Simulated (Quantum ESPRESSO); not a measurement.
**Band-structure run of Ag**

- system: Ag (2 atoms in the cell)
- method: Kohn-Sham DFT of a periodic cell, r2SCAN, SG15 PBE 1.2, no spin polarisation (Quantum ESPRESSO 7.5)

The structure derives from an entry of the Crystallography Open Database.

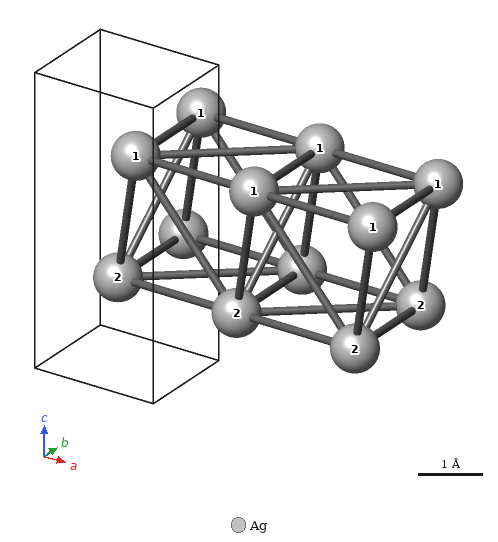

Fig. 1: The structure (ball-and-stick view of the cell of the calculation, repeated 3 × 2 × 1, seen slightly off an axis; atoms are numbered from 1 in the order of the input).

Input
```
&CONTROL
  calculation = 'scf'
  prefix = 'pwscf'
  outdir = './tmp'
  pseudo_dir = './pseudo'
  tprnfor = .true.
  tstress = .true.
  disk_io = 'low'
/
&SYSTEM
  ibrav = 0
  celldm(1) = 8
  nat = 2
  ntyp = 1
  ecutwfc = 70
  nbnd = 27
  input_dft = 'r2scan'
  occupations = 'smearing'
  smearing = 'fd'
  degauss = 0.00367493
  nosym = .true.
/
&ELECTRONS
  conv_thr = 1d-08
  electron_maxstep = 120
  mixing_beta = 0.5
/
ATOMIC_SPECIES
Ag   107.8682 Ag_ONCV_PBE-1.2.upf
CELL_PARAMETERS alat
  0.6921121931442   0.0000000000000   0.0000000000000
 -0.3460560965721   0.5993867415346   0.0000000000000
  0.0000000000000   0.0000000000000   1.1314735171197
ATOMIC_POSITIONS crystal
Ag     0.6666666667    0.3333333333    0.7500000000
Ag     0.3333333333    0.6666666667    0.2500000000
K_POINTS automatic
8 8 4 0 0 0
```

File pp_density.in
```
&INPUTPP
  prefix = 'pwscf'
  outdir = './tmp'
  filplot = 'density.dat'
  plot_num = 0
/
&PLOT
  nfile = 1
  filepp(1) = 'density.dat'
  iflag = 3
  output_format = 6
  fileout = 'density.cube'
/
```

File pp_potential.in
```
&INPUTPP
  prefix = 'pwscf'
  outdir = './tmp'
  filplot = 'potential.dat'
  plot_num = 11
/
&PLOT
  nfile = 1
  filepp(1) = 'potential.dat'
  iflag = 3
  output_format = 6
  fileout = 'potential.cube'
/
```

File pp_elf.in
```
&INPUTPP
  prefix = 'pwscf'
  outdir = './tmp'
  filplot = 'elf.dat'
  plot_num = 8
/
&PLOT
  nfile = 1
  filepp(1) = 'elf.dat'
  iflag = 3
  output_format = 6
  fileout = 'elf.cube'
/
```

File bands.in
```
&CONTROL
  calculation = 'bands'
  prefix = 'pwscf'
  outdir = './tmp'
  pseudo_dir = './pseudo'
  disk_io = 'low'
  verbosity = 'high'
/
&SYSTEM
  ibrav = 0
  celldm(1) = 8
  nat = 2
  ntyp = 1
  ecutwfc = 70
  nbnd = 27
  input_dft = 'r2scan'
  occupations = 'smearing'
  smearing = 'fd'
  degauss = 0.00367493
  nosym = .true.
/
&ELECTRONS
  conv_thr = 1d-08
  electron_maxstep = 120
  mixing_beta = 0.5
  diago_full_acc = .true.
  startingwfc = 'random'
/
ATOMIC_SPECIES
Ag   107.8682 Ag_ONCV_PBE-1.2.upf
CELL_PARAMETERS alat
  0.6921121931442   0.0000000000000   0.0000000000000
 -0.3460560965721   0.5993867415346   0.0000000000000
  0.0000000000000   0.0000000000000   1.1314735171197
ATOMIC_POSITIONS crystal
Ag     0.6666666667    0.3333333333    0.7500000000
Ag     0.3333333333    0.6666666667    0.2500000000
K_POINTS crystal
60
 0.0000000000  0.0000000000  0.0000000000 1
 0.0625000000  0.0000000000  0.0000000000 1
 0.1250000000  0.0000000000  0.0000000000 1
 0.1875000000  0.0000000000  0.0000000000 1
 0.2500000000  0.0000000000  0.0000000000 1
 0.3125000000  0.0000000000  0.0000000000 1
 0.3750000000  0.0000000000  0.0000000000 1
 0.4375000000  0.0000000000  0.0000000000 1
 0.5000000000  0.0000000000  0.0000000000 1
 0.4583333333  0.0833333333  0.0000000000 1
 0.4166666667  0.1666666667  0.0000000000 1
 0.3750000000  0.2500000000  0.0000000000 1
 0.3333333333  0.3333333333  0.0000000000 1
 0.2962962963  0.2962962963  0.0000000000 1
 0.2592592593  0.2592592593  0.0000000000 1
 0.2222222222  0.2222222222  0.0000000000 1
 0.1851851852  0.1851851852  0.0000000000 1
 0.1481481481  0.1481481481  0.0000000000 1
 0.1111111111  0.1111111111  0.0000000000 1
 0.0740740741  0.0740740741  0.0000000000 1
 0.0370370370  0.0370370370  0.0000000000 1
 0.0000000000  0.0000000000  0.0000000000 1
 0.0000000000  0.0000000000  0.1250000000 1
 0.0000000000  0.0000000000  0.2500000000 1
 0.0000000000  0.0000000000  0.3750000000 1
 0.0000000000  0.0000000000  0.5000000000 1
 0.0625000000  0.0000000000  0.5000000000 1
 0.1250000000  0.0000000000  0.5000000000 1
 0.1875000000  0.0000000000  0.5000000000 1
 0.2500000000  0.0000000000  0.5000000000 1
 0.3125000000  0.0000000000  0.5000000000 1
 0.3750000000  0.0000000000  0.5000000000 1
 0.4375000000  0.0000000000  0.5000000000 1
 0.5000000000  0.0000000000  0.5000000000 1
 0.4666666667  0.0666666667  0.5000000000 1
 0.4333333333  0.1333333333  0.5000000000 1
 0.4000000000  0.2000000000  0.5000000000 1
 0.3666666667  0.2666666667  0.5000000000 1
 0.3333333333  0.3333333333  0.5000000000 1
 0.3000000000  0.3000000000  0.5000000000 1
 0.2666666667  0.2666666667  0.5000000000 1
 0.2333333333  0.2333333333  0.5000000000 1
 0.2000000000  0.2000000000  0.5000000000 1
 0.1666666667  0.1666666667  0.5000000000 1
 0.1333333333  0.1333333333  0.5000000000 1
 0.1000000000  0.1000000000  0.5000000000 1
 0.0666666667  0.0666666667  0.5000000000 1
 0.0333333333  0.0333333333  0.5000000000 1
 0.0000000000  0.0000000000  0.5000000000 1
 0.5000000000  0.0000000000  0.5000000000 1
 0.5000000000  0.0000000000  0.3750000000 1
 0.5000000000  0.0000000000  0.2500000000 1
 0.5000000000  0.0000000000  0.1250000000 1
 0.5000000000  0.0000000000  0.0000000000 1
 0.3333333333  0.3333333333  0.0000000000 1
 0.3333333333  0.3333333333  0.1000000000 1
 0.3333333333  0.3333333333  0.2000000000 1
 0.3333333333  0.3333333333  0.3000000000 1
 0.3333333333  0.3333333333  0.4000000000 1
 0.3333333333  0.3333333333  0.5000000000 1
```

Machine: 1 thread of Intel Xeon @ 2.50GHz (Skylake/Cascade Lake), 12 GiB of memory available, shared host.

Run as:
```bash
OMP_NUM_THREADS=1 pw.x -in pw.in > pw.out
OMP_NUM_THREADS=1 pp.x -in pp_density.in > pp_density.out
OMP_NUM_THREADS=1 pp.x -in pp_potential.in > pp_potential.out
OMP_NUM_THREADS=1 pp.x -in pp_elf.in > pp_elf.out
OMP_NUM_THREADS=1 pw.x -in bands.in > bands.out
```

Output
```
This program is part of the open-source Quantum ESPRESSO suite
     for quantum simulation of materials; please cite
         "P. Giannozzi et al., J. Phys.:Condens. Matter 21 395502 (2009);
         "P. Giannozzi et al., J. Phys.:Condens. Matter 29 465901 (2017);
         "P. Giannozzi et al., J. Chem. Phys. 152 154105 (2020);
          URL
     in publications or presentations arising from this work. More details at

     IMPORTANT: XC functional enforced from input :
     Exchange-correlation= R2SCAN
                           (   0   0   0   0   0 497 498)
     Any further DFT definition will be discarded
     Please, verify this is what you really want

     G-vector sticks info
     --------------------
     sticks:   dense  smooth     PW     G-vecs:    dense   smooth      PW
     Sum         595     595    199                19051    19051    3573

     Using Slab Decomposition

     bravais-lattice index     =            0
     lattice parameter (alat)  =       8.0000  a.u.
     unit-cell volume          =     240.3245 (a.u.)^3
     number of atoms/cell      =            2
     number of atomic types    =            1
     number of electrons       =        38.00
     number of Kohn-Sham states=           27
     kinetic-energy cutoff     =      70.0000  Ry
     charge density cutoff     =     280.0000  Ry
     scf convergence threshold =      1.0E-08
     mixing beta               =       0.5000
     number of iterations used =            8  plain     mixing
     Exchange-correlation= R2SCAN
                           (   0   0   0   0   0 497 498)

     celldm(1)=   8.000000  celldm(2)=   0.000000  celldm(3)=   0.000000
     celldm(4)=   0.000000  celldm(5)=   0.000000  celldm(6)=   0.000000

     crystal axes: (cart. coord. in units of alat)
               a(1) = (   0.692112   0.000000   0.000000 )
               a(2) = (  -0.346056   0.599387   0.000000 )
               a(3) = (   0.000000   0.000000   1.131474 )

     reciprocal axes: (cart. coord. in units 2 pi/alat)
               b(1) = (  1.444852  0.834186 -0.000000 )
               b(2) = (  0.000000  1.668372  0.000000 )
               b(3) = (  0.000000 -0.000000  0.883803 )

     PseudoPot. # 1 for Ag read from file:
     Ag_ONCV_PBE-1.2.upf
     Pseudo is Norm-conserving, Zval = 19.0
     Generated using ONCVPSP code by D. R. Hamann
     Using radial grid of  602 points,  6 beta functions with:
                l(1) =   0
                l(2) =   0
                l(3) =   1
                l(4) =   1
                l(5) =   2
                l(6) =   2

     atomic species   valence    mass     pseudopotential
     Ag               19.00   107.86820     Ag( 1.00)

     No symmetry found

   Cartesian axes

     site n.     atom                  positions (alat units)
         1        Ag     tau(   1) = (   0.3460561   0.1997956   0.8486051  )
         2        Ag     tau(   2) = (  -0.0000000   0.3995912   0.2828684  )

     number of k points=   132  Fermi-Dirac smearing, width (Ry)=  0.0037

     Number of k-points >= 100: set verbosity='high' to print them.

     Dense  grid:    19051 G-vectors     FFT dimensions: (  30,  30,  50)

     WARNING: libxc functional with ID  497 depends
      on external parameters: check the user_guide of
      QE if you need to modify them or to check their
      default values.

     WARNING: libxc functional with ID  498 depends
      on external parameters: check the user_guide of
      QE if you need to modify them or to check their
      default values.

     Initial potential from superposition of free atoms

     starting charge      37.9219, renormalised to      38.0000
     Starting wfcs are random

     Self-consistent Calculation

     iteration #  1     ecut=    70.00 Ry     beta= 0.50
     Davidson diagonalization with overlap
     ethr =  1.00E-02,  avg # of iterations =  7.9

     total energy              =    -575.22948154 Ry
     estimated scf accuracy    <      46.37814385 Ry

     iteration #  2     ecut=    70.00 Ry     beta= 0.50
     Davidson diagonalization with overlap
     ethr =  1.00E-02,  avg # of iterations =  1.0

     total energy              =    -575.33133672 Ry
     estimated scf accuracy    <      11.99198842 Ry

     iteration #  3     ecut=    70.00 Ry     beta= 0.50
     Davidson diagonalization with overlap
     ethr =  1.00E-02,  avg # of iterations =  1.0

     total energy              =    -575.33420001 Ry
     estimated scf accuracy    <       0.00514053 Ry

     iteration #  4     ecut=    70.00 Ry     beta= 0.50
     Davidson diagonalization with overlap
     ethr =  1.35E-05,  avg # of iterations =  4.0

     total energy              =    -575.33435145 Ry
     estimated scf accuracy    <       0.00164414 Ry

     iteration #  5     ecut=    70.00 Ry     beta= 0.50
     Davidson diagonalization with overlap
     ethr =  4.33E-06,  avg # of iterations =  1.2

     total energy              =    -575.33436570 Ry
     estimated scf accuracy    <       0.00008769 Ry

     iteration #  6     ecut=    70.00 Ry     beta= 0.50
     Davidson diagonalization with overlap
     ethr =  2.31E-07,  avg # of iterations =  1.2

     total energy              =    -575.33436753 Ry
     estimated scf accuracy    <       0.00001739 Ry

     iteration #  7     ecut=    70.00 Ry     beta= 0.50
     Davidson diagonalization with overlap
     ethr =  4.58E-08,  avg # of iterations =  1.0

     total energy              =    -575.33436771 Ry
     estimated scf accuracy    <       0.00000528 Ry

     iteration #  8     ecut=    70.00 Ry     beta= 0.50
     Davidson diagonalization with overlap
     ethr =  1.39E-08,  avg # of iterations =  1.0

     total energy              =    -575.33436772 Ry
     estimated scf accuracy    <       0.00000484 Ry

     iteration #  9     ecut=    70.00 Ry     beta= 0.50
     Davidson diagonalization with overlap
     ethr =  1.27E-08,  avg # of iterations =  1.0

     total energy              =    -575.33436771 Ry
     estimated scf accuracy    <       0.00000326 Ry

     iteration # 10     ecut=    70.00 Ry     beta= 0.50
     Davidson diagonalization with overlap
     ethr =  8.57E-09,  avg # of iterations =  1.0

     total energy              =    -575.33436772 Ry
     estimated scf accuracy    <       0.00000062 Ry

     iteration # 11     ecut=    70.00 Ry     beta= 0.50
     Davidson diagonalization with overlap
     ethr =  1.62E-09,  avg # of iterations =  1.0

     total energy              =    -575.33436772 Ry
     estimated scf accuracy    <       0.00000043 Ry

     iteration # 12     ecut=    70.00 Ry     beta= 0.50
     Davidson diagonalization with overlap
     ethr =  1.13E-09,  avg # of iterations =  1.0

     total energy              =    -575.33436772 Ry
     estimated scf accuracy    <       0.00000002 Ry

     iteration # 13     ecut=    70.00 Ry     beta= 0.50
     Davidson diagonalization with overlap
     ethr =  6.36E-11,  avg # of iterations =  1.0

     End of self-consistent calculation

     Number of k-points >= 100: set verbosity='high' to print the bands.

     the Fermi energy is    16.7964 ev

!    total energy              =    -575.33436772 Ry
     estimated scf accuracy    <          8.9E-10 Ry
     smearing contrib. (-TS)   =      -0.00060155 Ry
     internal energy E=F+TS    =    -575.33376617 Ry

     The total energy is F=E-TS. E is the sum of the following terms:
     one-electron contribution =    -232.87572849 Ry
     hartree contribution      =     134.53326012 Ry
     xc contribution           =     -54.41634702 Ry
     ewald contribution        =    -422.57495078 Ry

     convergence has been achieved in  13 iterations

     Forces acting on atoms (cartesian axes, Ry/au):

     atom    1 type  1   force =     0.00000004   -0.00000006   -0.00000009
     atom    2 type  1   force =    -0.00000004    0.00000006    0.00000009

     Total force =     0.000000     Total SCF correction =     0.000002
     SCF correction compared to forces is large: reduce conv_thr to get better values

     Computing stress (Cartesian axis) and pressure

          total   stress  (Ry/bohr**3)                   (kbar)     P=      -28.78
  -0.00015897  -0.00000000  -0.00000000          -23.39       -0.00       -0.00
  -0.00000000  -0.00015897   0.00000000           -0.00      -23.39        0.00
  -0.00000000   0.00000000  -0.00026907           -0.00        0.00      -39.58

=------------------------------------------------------------------------------=
   JOB DONE.
=------------------------------------------------------------------------------=
```

File pp_density.out
```
This program is part of the open-source Quantum ESPRESSO suite
     for quantum simulation of materials; please cite
         "P. Giannozzi et al., J. Phys.:Condens. Matter 21 395502 (2009);
         "P. Giannozzi et al., J. Phys.:Condens. Matter 29 465901 (2017);
         "P. Giannozzi et al., J. Chem. Phys. 152 154105 (2020);
          URL
     in publications or presentations arising from this work. More details at

     ./tmp/pwscf.save/

     WARNING: libxc functional with ID  497 depends
      on external parameters: check the user_guide of
      QE if you need to modify them or to check their
      default values.

     WARNING: libxc functional with ID  498 depends
      on external parameters: check the user_guide of
      QE if you need to modify them or to check their
      default values.

     IMPORTANT: XC functional enforced from input :
     Exchange-correlation= R2SCAN
                           (   0   0   0   0   0 497 498)
     Any further DFT definition will be discarded
     Please, verify this is what you really want

     G-vector sticks info
     --------------------
     sticks:   dense  smooth     PW     G-vecs:    dense   smooth      PW
     Sum         595     595    199                19051    19051    3573

     Using Slab Decomposition

     Reading meta-gga kinetic term

     Calling punch_plot, plot_num =   0
     Writing data to file  density.dat
     Reading data from file  density.dat

     Writing data to be plotted to file density.cube
     Plot Type: 3D                     Output format: Gaussian cube

=------------------------------------------------------------------------------=
   JOB DONE.
=------------------------------------------------------------------------------=
```

File pp_potential.out
```
This program is part of the open-source Quantum ESPRESSO suite
     for quantum simulation of materials; please cite
         "P. Giannozzi et al., J. Phys.:Condens. Matter 21 395502 (2009);
         "P. Giannozzi et al., J. Phys.:Condens. Matter 29 465901 (2017);
         "P. Giannozzi et al., J. Chem. Phys. 152 154105 (2020);
          URL
     in publications or presentations arising from this work. More details at

     ./tmp/pwscf.save/

     WARNING: libxc functional with ID  497 depends
      on external parameters: check the user_guide of
      QE if you need to modify them or to check their
      default values.

     WARNING: libxc functional with ID  498 depends
      on external parameters: check the user_guide of
      QE if you need to modify them or to check their
      default values.

     IMPORTANT: XC functional enforced from input :
     Exchange-correlation= R2SCAN
                           (   0   0   0   0   0 497 498)
     Any further DFT definition will be discarded
     Please, verify this is what you really want

     G-vector sticks info
     --------------------
     sticks:   dense  smooth     PW     G-vecs:    dense   smooth      PW
     Sum         595     595    199                19051    19051    3573

     Using Slab Decomposition

     Reading meta-gga kinetic term

     Calling punch_plot, plot_num =  11
     Writing data to file  potential.dat
     Reading data from file  potential.dat

     Writing data to be plotted to file potential.cube
     Plot Type: 3D                     Output format: Gaussian cube

=------------------------------------------------------------------------------=
   JOB DONE.
=------------------------------------------------------------------------------=
```

File pp_elf.out
```
This program is part of the open-source Quantum ESPRESSO suite
     for quantum simulation of materials; please cite
         "P. Giannozzi et al., J. Phys.:Condens. Matter 21 395502 (2009);
         "P. Giannozzi et al., J. Phys.:Condens. Matter 29 465901 (2017);
         "P. Giannozzi et al., J. Chem. Phys. 152 154105 (2020);
          URL
     in publications or presentations arising from this work. More details at

     ./tmp/pwscf.save/

     WARNING: libxc functional with ID  497 depends
      on external parameters: check the user_guide of
      QE if you need to modify them or to check their
      default values.

     WARNING: libxc functional with ID  498 depends
      on external parameters: check the user_guide of
      QE if you need to modify them or to check their
      default values.

     IMPORTANT: XC functional enforced from input :
     Exchange-correlation= R2SCAN
                           (   0   0   0   0   0 497 498)
     Any further DFT definition will be discarded
     Please, verify this is what you really want

     G-vector sticks info
     --------------------
     sticks:   dense  smooth     PW     G-vecs:    dense   smooth      PW
     Sum         595     595    199                19051    19051    3573

     Using Slab Decomposition

     Reading meta-gga kinetic term

     Calling punch_plot, plot_num =   8
     Message from routine do_elf_kin:
     elf/kin + US not fully implemented
     Writing data to file  elf.dat
     Reading data from file  elf.dat

     Writing data to be plotted to file elf.cube
     Plot Type: 3D                     Output format: Gaussian cube

=------------------------------------------------------------------------------=
   JOB DONE.
=------------------------------------------------------------------------------=
```

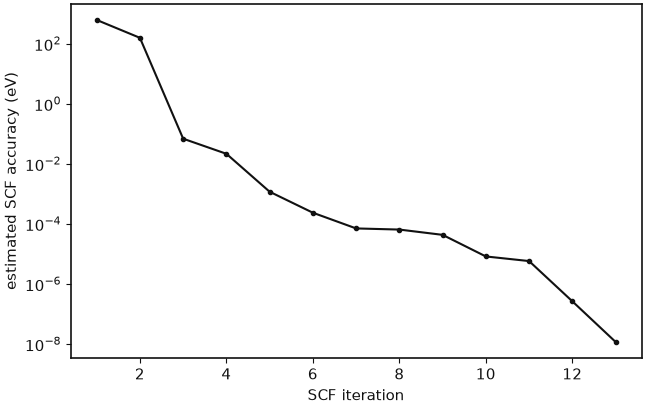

Fig. 2: Convergence of the self-consistent field: estimated SCF accuracy against the iteration. The field takes 13 iterations in all.

Key numbers

| quantity | value |
| --- | --- |
| outcome | converged |
| space group (tolerance 0.01 Å) | P6₃/mmc (194) |
| electrons treated | 38 |
| free energy | −7827.8229 eV |
| Fermi energy of the self-consistent step | 16.796 eV |
| gap on the k-point mesh | none (metallic) |
| pressure | −2.88 GPa |
| largest force (length of the vector) | under 0.001 eV/Å |
| wall time | 10 min |
| peak memory | 0.18 GiB |

Remarks

Further notes kept with the run: potentials made for another functional. Notes on the run: SCF correction compared to forces is large. Points of doubt noted for this run: coarse mesh; potentials made for another functional.
